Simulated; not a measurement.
**Energy of WO3 along a strain of the cell**

System: WO3 (4 atoms in the cell).
Method: DFT PBE, scalar-relativistic, plane waves, PAW, no spin polarisation.

The 5 runs differ only in the geometry, by a strain of the cell at fixed fractional positions. Against run 3, the strain is εxx = η and εyy = η. The structure derives from a Materials Project entry.

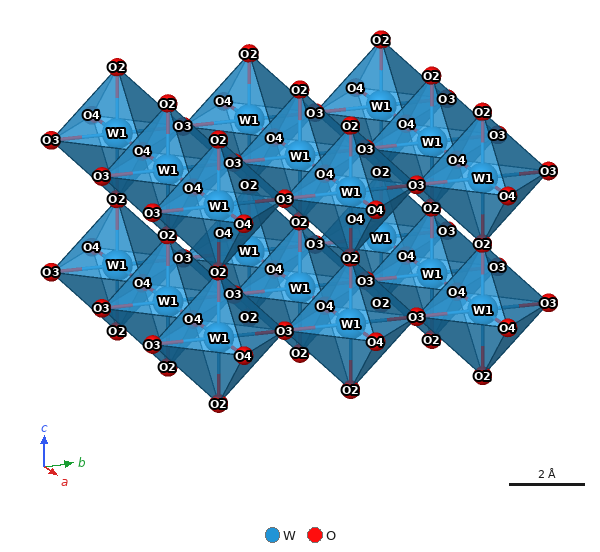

Figure 1. The structure of run 3 (polyhedral view of the cell of the calculation, repeated 2 × 2 × 1, seen slightly off an axis; polyhedra are completed across the faces of the cell; atoms are numbered from 1 in the order of the input).

## Input of run 3
```yaml
crystal:
  lattice:
    - [3.80620475, 0.0, 0.0]
    - [0.0, 3.80620475, 0.0]
    - [0.0, 0.0, 3.6920186075]
  atoms:
    - { symbol: W, position: [0.0, 0.0, 0.0] }
    - { symbol: O, position: [0.0, 0.0, 0.5] }
    - { symbol: O, position: [0.0, 0.5, 0.0] }
    - { symbol: O, position: [0.5, 0.0, 0.0] }
basis:
  ecutwfc: 420
kpoints:
  mp_grid: { grid: [8, 8, 8] }
hamiltonian:
  xc: pbe
scf:
  occupations: { method: gaussian, width: 0.05 }
output:
  forces: true
  stress: true
  eigenvalues: true
```

Command:
```bash
dft run input.yaml --threads 1 --pin off --max-ram 1228MiB --backend cpu --events-out ev --progress --plain --runs-dir out
```

Run 4 differs from it as follows:
```diff
-    - [3.80620475, 0.0, 0.0]
-    - [0.0, 3.80620475, 0.0]
+    - [3.8632978212, 0.0, 0.0]
+    - [0.0, 3.8632978212, 0.0]
```

## Results, with one run withheld

```csv
run,strain parameter η (%),"free energy per atom, from the lowest run given (meV)",pressure (GPa),gap on the mesh (eV)
1,−3.0000,87.30,31.69,0.77
2,−1.5000,27.81,21.26,0.69
3,0.0000,0.00,12.46,0.60
4,1.5000,?,?,?
5,3.0000,22.12,−1.10,0.44
```

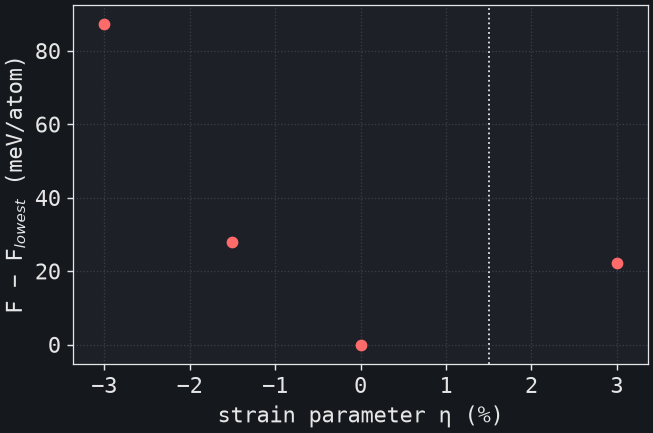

Figure 2. Free energy per atom of the runs given; the dotted line marks run 4.

What should run 4 give?

A quadratic polynomial in the coordinate, fitted to the 4 runs given, misses them by at most 1.26 meV per atom. With x = η + 0.3750, it reads F = 3.9579 − 15.383 x + 6.1663 x² (meV per atom). At run 4 it gives −3.21 meV per atom, and the run itself gives −0.60. The fit has its minimum at η = 0.8723 %. So low a polynomial doesn't follow these energies more closely. The gap on the mesh goes, without turning, from 0.77 eV in run 1 to 0.44 eV in run 5; run 4 has 0.52 eV. These are gaps of this functional on this mesh, which can miss the band edges; they aren't the measured gap.

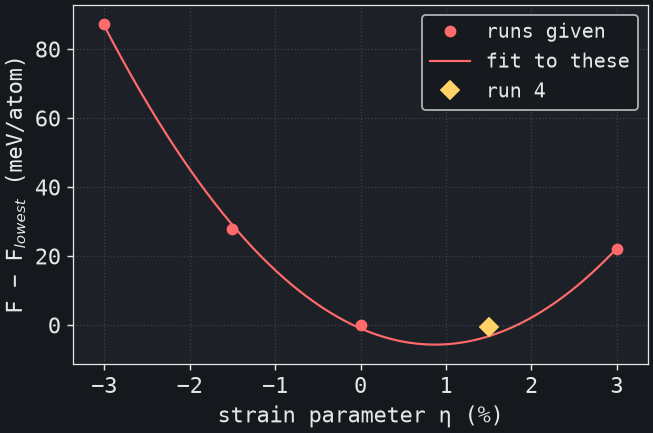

Figure 3. The fit and the withheld run.

## Output, shortened to warnings, some set-up lines, iterations and results (run 4)
```
Basis set: ecut = 420 eV, 1077 PW (Γ), exchange–correlation on 54×54×50 points (8 copies of the dense FFT grid, shifted against one another)
Symmetry: 16 space group operations
k-points: 75 of 512
Initial density: superposition of atomic densities (neutral atoms: chi_scale 0, normalization atom), corrected by the library's trained network
[...]
SCF iter   1: F=—  HF=-12088.105906 eV  |F-HF|=—  |Δ(HF+E_count)|=         —  Δρ=3.99e-3  dr2=2.56e-3  ethr=1.77e-3  ⟨swp⟩=5.9  Hψ=7478  notcnv=0
SCF iter   2: F=—  HF=-12088.105740 eV  |F-HF|=—  |Δ(HF+E_count)|=   1.66e-4  Δρ=1.91e-3  dr2=5.04e-4  ethr=7.99e-6  ⟨swp⟩=2.2  Hψ=3039  notcnv=0
SCF iter   3: F=—  HF=-12088.105671 eV  |F-HF|=—  |Δ(HF+E_count)|=   6.92e-5  Δρ=8.77e-4  dr2=1.19e-4  ethr=1.58e-6  ⟨swp⟩=2.1  Hψ=2115  notcnv=0
SCF iter   4: F=—  HF=-12088.105657 eV  |F-HF|=—  |Δ(HF+E_count)|=   1.35e-5  Δρ=1.04e-4  dr2=4.93e-6  ethr=3.73e-7  ⟨swp⟩=2.2  Hψ=2233  notcnv=0
SCF iter   5: F=—  HF=-12088.105466 eV  |F-HF|=—  |Δ(HF+E_count)|=   1.91e-4  Δρ=5.77e-5  dr2=1.28e-6  ethr=1.54e-8  ⟨swp⟩=2.2  Hψ=2714  notcnv=0
SCF iter   6: F=—  HF=-12088.105466 eV  |F-HF|=—  |Δ(HF+E_count)|=   3.19e-7  Δρ=2.28e-5  dr2=2.10e-7  ethr=4.01e-9  ⟨swp⟩=2.3  Hψ=1933  notcnv=0
SCF iter   7: F=-12088.105466 eV  HF=-12088.105466 eV  |F-HF|=3.73e-10  |Δ(HF+E_count)|=   7.84e-8  Δρ=6.19e-6  dr2=2.06e-8  ethr=3.13e-10  ⟨swp⟩=5.3  Hψ=5551  notcnv=0
SCF 1 converged in 7 iterations: F = -12088.105466 eV  dr2 = 2.06e-8
SCF converged after 7 iterations
Free energy (F): -12088.105466 eV
Harris-Foulkes:  -12088.105466 eV  (|F-HF|=3.73e-10)
Internal energy: -12088.105466 eV  (E = F + TS)
E sigma→0 (E₀):  -12088.105466 eV
Fermi energy:    6.452061 eV
--- Per-component energies (eV) ---
  E_band       = -350.080114
  E_kinetic    = 971.072789
  E_local      = -2726.123399  (includes V_loc(G=0)·N_el)
  E_nonlocal   = 140.997152
  E_hartree    = 1005.845407
  E_xc         = -485.442042
  E_vxc        = -517.191771  (∫ρ·V_xc dr)
  E_paw        = -9035.638582  (= ΣΔE_a)
  E_vpaw       = -230.538678  (= ΣTr[D̂ρ^β])
  E_aug_tail   = 0.007376  (compensation charges beyond the density's cutoff)
  E_ewald      = -1958.824166
  E_smearing   = -0.000000  (= −TS)
  E_closure    = -0.000000  (closes the sum)
  Σ components = -12088.105466   (vs F -12088.105466, Δ=0.00e0)
--- Forces (eV/Å), atoms counted from 1 ---
  atom   1  W     -0.00000000     0.00000000     0.00000000
  atom   2  O      0.00000000     0.00000000     0.00000000
  atom   3  O      0.00000000     0.00000000     0.00000000
  atom   4  O     -0.00000000    -0.00000000     0.00000000
  max |Σ_I F_I| component: 8.09e-30 eV/Å
--- Stress (GPa, compression-positive) ---
       -4.592517       0.000000       0.000000
        0.000000      -4.592517       0.000000
        0.000000       0.000000      24.397183
  P = ⅓ Tr σ = 5.0707 GPa (50.707 kbar)
```

Notes: Spin–orbit coupling is left out, which matters for W.

Run times: 5 timed runs behind this (PBE single point; inputs of 4 atoms) needed 2.4 to 5.6 s of wall time each (median 4.9 s), on one thread (processor not recorded). The program was a development build.
